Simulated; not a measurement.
# HfTe2: single-point calculation

- system: HfTe2 (slab, 6 atoms in the cell)
- method: DFT PBE+D3(BJ), scalar-relativistic, plane waves, PAW, PAW set soft_1, no spin polarisation

The structure derives from a Materials Project entry. Figures and captions count atoms from 1; the log counts them from 0 in places.

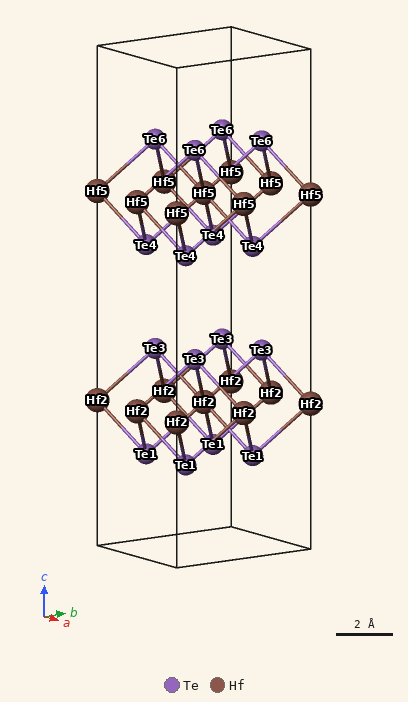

*The input geometry (ball-and-stick view of the 2 × 2 repeat of the cell, with the vacuum cut short, seen slightly off an axis; atoms are numbered from 1 in the order of the input).*

Input file
```yaml
crystal:
  lattice:
    - [3.9029809583, 0.0, 0.0]
    - [-1.9514904792, 3.3800806604, 0.0]
    - [0.0, 0.0, 24.6851090912]
  atoms:
    - { symbol: Te, position: [0.6666666667, 0.3333333333, 0.1822961358] }
    - { symbol: Hf, position: [0.0, 0.0, 0.2550637816] }
    - { symbol: Te, position: [0.3333333333, 0.6666666667, 0.3278314273] }
    - { symbol: Te, position: [0.6666666667, 1.3333333333, 0.4910877445] }
    - { symbol: Hf, position: [0.0, 1.0, 0.5638553902] }
    - { symbol: Te, position: [0.3333333333, 1.6666666667, 0.6366230359] }
basis:
  ecutwfc: 420
kpoints:
  mp_grid: { grid: [9, 9, 1] }
hamiltonian:
  xc: pbe
  pseudopotentials: { kind: paw, paw: { folder: soft_1 } }
  dispersion: d3bj
scf:
  occupations: { method: gaussian, width: 0.1 }
output:
  forces: true
  eigenvalues: true
  write_density: true
  write_potential: true
  elf: true
  volumetric_format: npy
efield:
  axis: 3
  dipole_correction: true
  ramp_width: 0.04
```

Run on 2 threads of Arm Neoverse V1, 24 GiB of memory available, shared host.

Command:
```bash
dft run input.yaml --threads 2 --pin off --max-ram 6144MiB --backend cpu --events-out ev --progress --plain --runs-dir out
```

Output
```
Engine: dft, aarch64-unknown-linux-gnu
Pseudopotentials: kind: paw
Pseudopotential: Te, paw, valence charge 16, recommended cutoff 420 eV (normal), [file]
Pseudopotential: Hf, paw, valence charge 26, recommended cutoff 420 eV (normal), [file]
Functional definition: PBE
  parameter kappa = 0.804
  parameter beta = 0.06672455060314922
  exchange = pbe_x(kappa = kappa, mu = beta*pi^2/3)
  correlation = pbe_c(beta = beta)
Crystal: 6 atoms, lattice volume = 325.656 Å³
Basis set: ecut = 420 eV, 6455 PW (Γ), exchange–correlation on 54×54×360 points (8 copies of the dense FFT grid, shifted against one another)
Bands: 70, of which v1, the nominal top of the filled ones, is band 58 counted from 1 (57 counted from 0)
Symmetry: 6 space group operations
k-points: 12 of 81 (time reversal used)
Non-local potential: Te, projectors of the file, l = 0: 2, l = 1: 2, l = 2: 2, l = 3: 1
Non-local potential: Hf, projectors of the file, l = 0: 3, l = 1: 2, l = 2: 2, l = 3: 3
PAW form: soft (Blöchl's): semilocal exchange-correlation on the pseudo side does not see the compensation charge
PAW one-centre angular grid: Te, 590 points (default); XC on 64 Gauss nodes
PAW one-centre angular grid: Hf, 590 points (default); XC on 64 Gauss nodes
Initial density: superposition of atomic densities (neutral atoms: chi_scale 0, normalization atom)
Initial wavefunctions: pseudopotential atomic-orbital guess
Functional: x = pbe(κ = 0.804, μ = 0.2195149727645171), c = pbe(β = 0.06672455060314922)
iter 1 solved again at ethr=1.83e-3 eV; its pass at ethr=3.10e-3 eV (dr2=2.13e0 eV) is discarded
SCF iter   1: F=—  HF=-59372.085234 eV  |F-HF|=—  |Δ(HF+E_count)|=         —  Δρ=2.14e-2  dr2=2.12e0  ethr=1.83e-3  p=0.000 e·Å  D=1.69e-7 V/Å  ΔV_dip=-0.00 eV  dr2_dipole=1.71e-10  V_vac-E_F(+/−)=5.56/5.56 eV  ⟨swp⟩=1.1  Hψ=4272  notcnv=0
efield: sawtooth ramp at fractional position 0.8895 (placed from the atoms, in the widest stretch of the axis that holds none; the zero of the levels goes with the place), width 0.0400; the density the first Hamiltonian is built on has a dipole p = 0.000 e·Å; the dipole correction subtracts the counter field D = 1.69e-7 V/Å, which shifts the + side's vacuum level by -0.00 eV against the − side's; the planar-averaged density in the ramp window peaks in size at 7.6e-7 e/Å³
preconditioner: auto → LDOS  [metal: Δε(μ)=0.084 eV  Ē_g=11.152 eV  σ=0.100 eV  W_gap=0.40  n_scr=84 (ndim 8)  ℏωp=15.9 eV  f_vac=0.430  D(μ)=1.35/eV (n_scr^D=6)  β→1.0]
SCF iter   2: F=—  HF=-59372.059375 eV  |F-HF|=—  |Δ(HF+E_count)|=   2.59e-2  Δρ=1.53e-2  dr2=1.28e0  ethr=1.83e-3  p=0.000 e·Å  D=5.35e-5 V/Å  ΔV_dip=-0.00 eV  dr2_dipole=7.35e-6  V_vac-E_F(+/−)=4.12/4.12 eV  ⟨swp⟩=3.8  Hψ=2550  notcnv=0  defer=31
SCF iter   3: F=—  HF=-59371.638448 eV  |F-HF|=—  |Δ(HF+E_count)|=   4.21e-1  Δρ=4.66e-3  dr2=9.28e-2  ethr=1.11e-3  p=-0.000 e·Å  D=-4.86e-5 V/Å  ΔV_dip=0.00 eV  dr2_dipole=2.14e-6  V_vac-E_F(+/−)=4.85/4.85 eV  ⟨swp⟩=3.2  Hψ=1712  notcnv=0  defer=50
SCF iter   4: F=—  HF=-59371.598101 eV  |F-HF|=—  |Δ(HF+E_count)|=   4.03e-2  Δρ=1.60e-3  dr2=1.14e-2  ethr=8.00e-5  p=-0.000 e·Å  D=-4.40e-6 V/Å  ΔV_dip=0.00 eV  dr2_dipole=3.40e-8  V_vac-E_F(+/−)=4.80/4.80 eV  ⟨swp⟩=2.0  Hψ=1608  notcnv=0  defer=68
SCF iter   5: F=—  HF=-59371.595145 eV  |F-HF|=—  |Δ(HF+E_count)|=   2.96e-3  Δρ=4.45e-4  dr2=6.61e-4  ethr=9.84e-6  p=0.000 e·Å  D=7.70e-7 V/Å  ΔV_dip=-0.00 eV  dr2_dipole=2.93e-8  V_vac-E_F(+/−)=4.73/4.73 eV  ⟨swp⟩=2.0  Hψ=1324  notcnv=0  defer=68
SCF iter   6: F=—  HF=-59371.595374 eV  |F-HF|=—  |Δ(HF+E_count)|=   2.29e-4  Δρ=1.31e-4  dr2=3.50e-5  ethr=5.70e-7  p=-0.000 e·Å  D=-4.44e-6 V/Å  ΔV_dip=0.00 eV  dr2_dipole=2.21e-9  V_vac-E_F(+/−)=4.74/4.74 eV  ⟨swp⟩=2.3  Hψ=1186  notcnv=0  defer=68
SCF iter   7: F=—  HF=-59371.595449 eV  |F-HF|=—  |Δ(HF+E_count)|=   7.44e-5  Δρ=3.68e-5  dr2=2.98e-6  ethr=3.01e-8  p=0.000 e·Å  D=2.54e-6 V/Å  ΔV_dip=-0.00 eV  dr2_dipole=1.85e-10  V_vac-E_F(+/−)=4.74/4.74 eV  ⟨swp⟩=2.1  Hψ=1429  notcnv=0  defer=68
SCF iter   8: F=—  HF=-59371.595453 eV  |F-HF|=—  |Δ(HF+E_count)|=   4.07e-6  Δρ=5.93e-6  dr2=2.17e-7  ethr=2.57e-9  p=-0.000 e·Å  D=-2.32e-6 V/Å  ΔV_dip=0.00 eV  dr2_dipole=4.98e-10  V_vac-E_F(+/−)=4.74/4.74 eV  ⟨swp⟩=2.2  Hψ=1268  notcnv=0  defer=68
SCF iter   9: F=-59371.595453 eV  HF=-59371.595453 eV  |F-HF|=2.65e-8  |Δ(HF+E_count)|=   3.88e-8  Δρ=2.32e-6  dr2=1.75e-8  ethr=8.62e-11  p=0.000 e·Å  D=9.40e-7 V/Å  ΔV_dip=-0.00 eV  dr2_dipole=2.14e-10  V_vac-E_F(+/−)=4.74/4.74 eV  ⟨swp⟩=19.1  Hψ=7463  notcnv=0
SCF 1 converged in 9 iterations: F = -59371.595453 eV  dr2 = 1.75e-8
  greatest PAW one-centre occupation: 0.998 electrons in one spin orbital (limit 2), on the Hf atom at site 4 (counted from 0), in its partial waves of l = 0
```

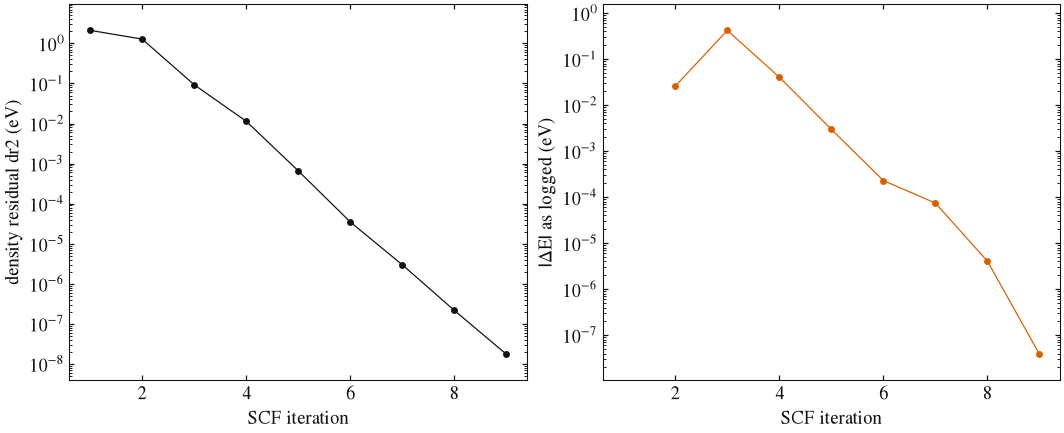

*Convergence of the self-consistent field: density residual dr2 and size of the energy change against the SCF iteration.*

The residual falls at every step.

```
WARN: The output density's exchange-correlation potential varies sharply where the density is thin. Do not read a vacuum level from v_tot or v_xc, or from such a field of the output density. On a cell that repeats whose density bears no net charge and no dipole along the vacuum's axis use v_es (v_loc + v_h of the components); under efield.dipole_correction with no amplitude use v_es + v_field, which holds any external_charges[].barrier, or the levels of the report's work_function block, which leave it out; under a non-zero efield.amplitude the vacuum is tilted and has no level; on a cell that repeats and bears such a dipole with no correction it is tilted too, and efield.dipole_correction with no amplitude gives each side of its ramp a level where efield: is served; in a cell that repeats whose density bears a net charge (total_charge, or a fill off its count) it is curved and has none; of a slab under crystal.periodic whose density bears no net charge use v_es, which has a level on each side, short of where the two are joined; of another it falls or rises all the way out and has none; of a slab beside external_charges read slab_vacuum_level instead, which it has where they leave it neutral. The grid or the basis barely resolves most such structure, and the values can differ between equally converged runs; as a rule a tighter scf.convergence.dr2_threshold does not remove it. Where the density itself ripples (under the LDA too) a higher basis.ecutwfc lessens it. The files hold the spikes' plane waves up to the density's cutoff. Files: v_tot_of_output_density and the like, and their columns of v_z.tsv (output.write_potential); v_xc_of_output_density and the like, and their columns of v_comp_z.tsv (output.write_potential_components). Measured: with its Gaussian average of σ = 0.25 Å subtracted twice, the exchange-correlation potential is over 0.1 eV at 109 of the grid points where the equally averaged density (valence and model cores) is under 1e-3 e/Å³, and 0.348 eV at the most among them, at an averaged density of 4.3e-8 e/Å³. The input density's (outcome.potential() and, of a run that writes arrays, v_tot and v_xc) is over 0.1 eV, so measured, at 27 points of its own thin density, 0.127 eV at the most. See output.write_potential in the manual, Limitations
SCF converged after 9 iterations
Free energy (F): -59371.595453 eV
Harris-Foulkes:  -59371.595453 eV  (|F-HF|=2.65e-8)
Internal energy: -59371.580785 eV  (E = F + TS)
E sigma→0 (E₀):  -59371.588119 eV
Entropy (-TS):   -0.014668 eV (-2.445 meV/atom)
Fermi energy:    3.882847 eV
Dipole field:    D = 0.000016 V/Å  (p = 0.000029 e·Å, saw-weighted, corrected)
Work function:   Φ+ = 4.7384 eV   Φ− = 4.7388 eV
Levels:          The Fermi level and band energies are counted from a zero that moves with the ramp; work functions are not
--- Per-component energies (eV) ---
  E_band       = -2135.749861
  E_kinetic    = 1500.037172
  E_local      = -96393.629832  (includes V_loc(G=0)·N_el)
  E_nonlocal   = 386.268257
  E_hartree    = 47496.879070
  E_xc         = -1019.673550
  E_vxc        = -913.239886  (∫ρ·V_xc dr)
  E_paw        = -34083.997590  (= ΣΔE_a)
  E_vpaw       = -1708.958868  (= ΣTr[D̂ρ^β])
  E_aug_tail   = 0.000521  (compensation charges beyond the density's cutoff)
  E_efield     = 0.000000  (sawtooth field / dipole correction)
  E_vefield    = 0.000000  (∫n·V_field dr)
  E_ewald      = 22744.607252
  E_disp       = -2.072087  (pairwise vdW)
  E_smearing   = -0.014668  (= −TS)
  E_closure    = 0.000000  (closes the sum)
  Σ components = -59371.595453   (vs F -59371.595453, Δ=0.00e0)
--- Forces (eV/Å), atoms counted from 1 ---
  atom   1  Te    -0.00000000     0.00000000     0.02390124
  atom   2  Hf     0.00000000     0.00000000     0.05147331
  atom   3  Te     0.00000000    -0.00000000     0.08912030
  atom   4  Te    -0.00000000     0.00000000    -0.08913398
  atom   5  Hf    -0.00000000     0.00000000    -0.05147387
  atom   6  Te     0.00000000    -0.00000000    -0.02387957
  max |Σ_I F_I| component: 7.45e-6 eV/Å
--- Band table (eV; the first three rows and the last of 12) ---
  k-point 0: bands = ["-58.9369", "-58.9368", "-32.4609", "-32.4609", "-32.4608", "-32.4608", "-32.4435", "-32.4435", "-32.4435", "-32.4435", "-32.4401", "-32.4401", "-32.4401", "-32.4401", "-32.4300", "-32.4298", "-32.4214", "-32.4214", "-32.4214", "-32.4214", "-32.4099", "-32.4099", "-27.5224", "-27.5224", "-27.5161", "-27.5161", "-27.5161", "-27.5161", "-8.9049", "-8.9047", "-8.8799", "-8.8797", "-8.8797", "-8.8795", "-8.8646", "-8.8646", "-8.8645", "-8.8645", "-8.8599", "-8.8599", "-8.8598", "-8.8598", "-8.1466", "-8.1049", "-7.1646", "-7.0965", "-0.8448", "-0.5568", "1.9947", "1.9947", "2.0011", "2.0011", "2.0675", "2.7097", "4.4019", "4.4019", "4.4285", "4.4285", "4.7560", "4.9184", "4.9184", "4.9207", "4.9207", "5.0262", "7.7811", "8.0783", "8.0834", "8.0834", "8.1526", "8.1526"]
  k-point 1: bands = ["-58.9367", "-58.9366", "-32.4608", "-32.4608", "-32.4603", "-32.4602", "-32.4435", "-32.4435", "-32.4429", "-32.4429", "-32.4404", "-32.4403", "-32.4401", "-32.4400", "-32.4296", "-32.4295", "-32.4216", "-32.4216", "-32.4214", "-32.4214", "-32.4095", "-32.4095", "-27.5261", "-27.5261", "-27.5195", "-27.5194", "-27.5183", "-27.5182", "-8.9031", "-8.9029", "-8.8809", "-8.8808", "-8.8782", "-8.8780", "-8.8660", "-8.8658", "-8.8643", "-8.8642", "-8.8625", "-8.8623", "-8.8598", "-8.8596", "-8.0112", "-7.9698", "-7.1128", "-7.0482", "-0.6849", "-0.4043", "1.3423", "1.5054", "2.0276", "2.0373", "2.5430", "2.9541", "3.1789", "3.2038", "3.8182", "3.8448", "4.7225", "4.8306", "5.3739", "5.4886", "5.4974", "5.6183", "7.4349", "7.4603", "7.9555", "8.0398", "8.1698", "8.4221"]
  k-point 2: bands = ["-58.9361", "-58.9360", "-32.4609", "-32.4608", "-32.4588", "-32.4588", "-32.4437", "-32.4437", "-32.4416", "-32.4416", "-32.4410", "-32.4409", "-32.4397", "-32.4396", "-32.4287", "-32.4286", "-32.4222", "-32.4221", "-32.4213", "-32.4213", "-32.4086", "-32.4086", "-27.5511", "-27.5511", "-27.5236", "-27.5236", "-27.5121", "-27.5120", "-8.8991", "-8.8990", "-8.8841", "-8.8840", "-8.8751", "-8.8749", "-8.8685", "-8.8683", "-8.8653", "-8.8651", "-8.8639", "-8.8637", "-8.8590", "-8.8589", "-7.6406", "-7.6007", "-6.9719", "-6.9178", "-0.2667", "-0.0310", "0.6942", "0.8371", "1.5531", "1.6236", "2.0496", "2.0667", "2.6438", "2.9530", "3.2456", "3.2777", "4.3739", "4.4441", "5.7481", "6.0016", "6.0242", "6.0553", "7.1062", "7.4004", "7.9079", "8.0066", "8.7685", "8.9647"]
  k-point 11: bands = ["-58.9347", "-58.9346", "-32.4594", "-32.4593", "-32.4575", "-32.4575", "-32.4416", "-32.4416", "-32.4416", "-32.4416", "-32.4401", "-32.4401", "-32.4399", "-32.4398", "-32.4269", "-32.4269", "-32.4227", "-32.4227", "-32.4217", "-32.4217", "-32.4065", "-32.4065", "-27.5736", "-27.5736", "-27.5735", "-27.5735", "-27.4945", "-27.4945", "-8.8917", "-8.8916", "-8.8914", "-8.8913", "-8.8681", "-8.8681", "-8.8680", "-8.8679", "-8.8663", "-8.8663", "-8.8662", "-8.8662", "-8.8601", "-8.8600", "-6.5144", "-6.5144", "-6.4989", "-6.4989", "-0.3493", "-0.3031", "0.2048", "0.2048", "0.2466", "0.2466", "1.2783", "1.3783", "1.6394", "1.6394", "1.7199", "1.7199", "5.6065", "5.6271", "5.9079", "5.9079", "6.0946", "6.0946", "7.6990", "7.6990", "7.9813", "7.9813", "8.3106", "8.9303"]
```

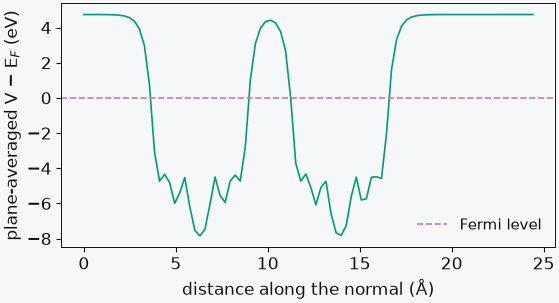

*Plane average of the electrostatic potential energy of an electron across the cell, from the Fermi level.*

The vacuum level lies 4.74 eV above the Fermi level.

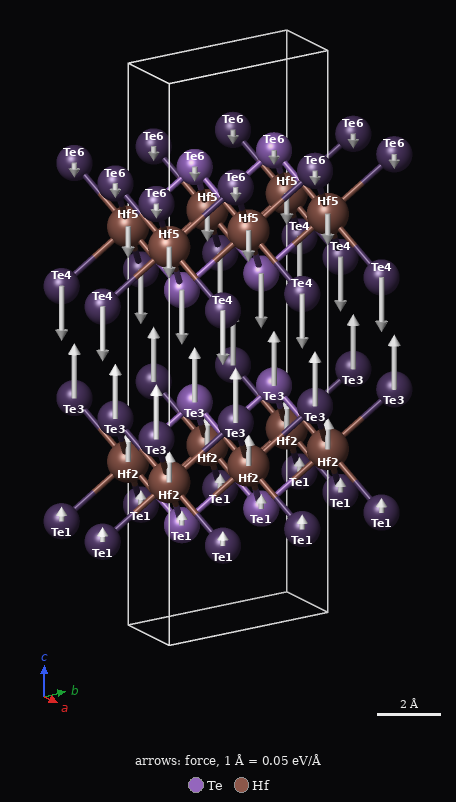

*Forces on the atoms as white arrows (ball-and-stick view of the 1 × 2 repeat of the cell, with the vacuum cut short, seen slightly off an axis; neighbours outside the cell are drawn fainter; atoms are numbered from 1 in the order of the input).*

The largest act on Te3, Te4 (0.09 eV/Å); Hf2, Hf5 (0.05 eV/Å). The geometry is not a stationary point of this energy.

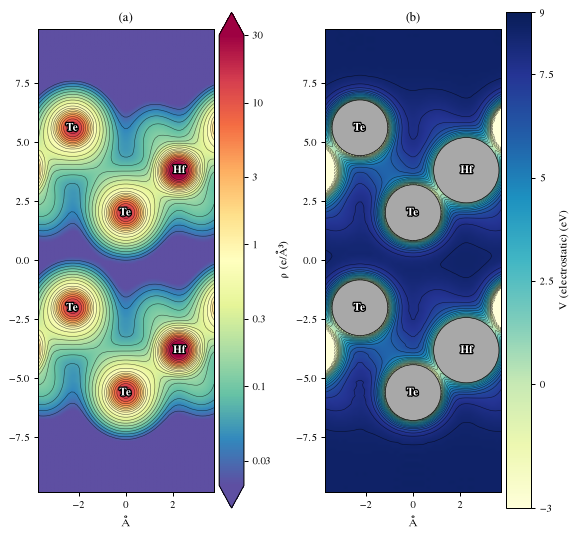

*(a) valence electron density; (b) electrostatic potential energy of an electron on the (110) plane of the calculation cell, a cut from vacuum to vacuum. Grey discs, where drawn, cover atomic cores.*

Hf–Te (2.88 Å): the density is about 0.36 e/Å³ at the midpoint. The density dies away to nearly zero in the vacuum. In a PAW calculation such maps are meaningful between the atoms, not at the nuclei.

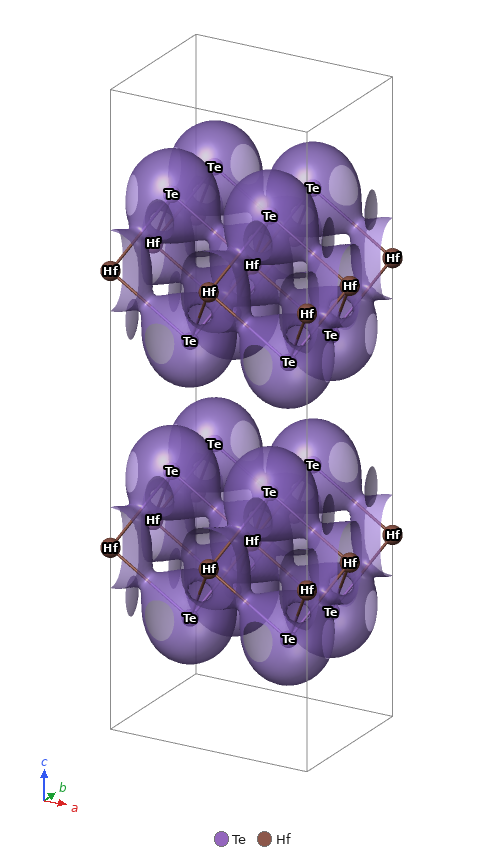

*Isosurface of the valence electron density at 0.3 e/Å³ (purple), seen slightly off an axis. Sticks mark near contacts.*

At this value the density is joined into sheets; it holds about 85 % of the electrons treated as valence (semicore included). On the grid the lowest density along these lines, outside the cores, is 0.34 e/Å³ (Hf–Te, 2.88 Å).

Results in brief

| quantity | value |
| --- | --- |
| outcome | converged |
| electrons treated | 116 |
| free energy | −59371.5955 eV |
| work function, top face | 4.74 eV |
| work function, bottom face | 4.74 eV |
| Fermi energy | 3.883 eV |
| gap on the k-point mesh | none (metallic) |
| work function (upper face) | 4.74 eV |
| largest force (length of the vector) | 0.089 eV/Å |
| wall time | 21 s (CPU time 41 s) |
| peak memory | 0.68 GiB |

The program warns: the exchange-correlation potential is rough where the density is thin. Spin–orbit coupling is left out, which matters for Hf.
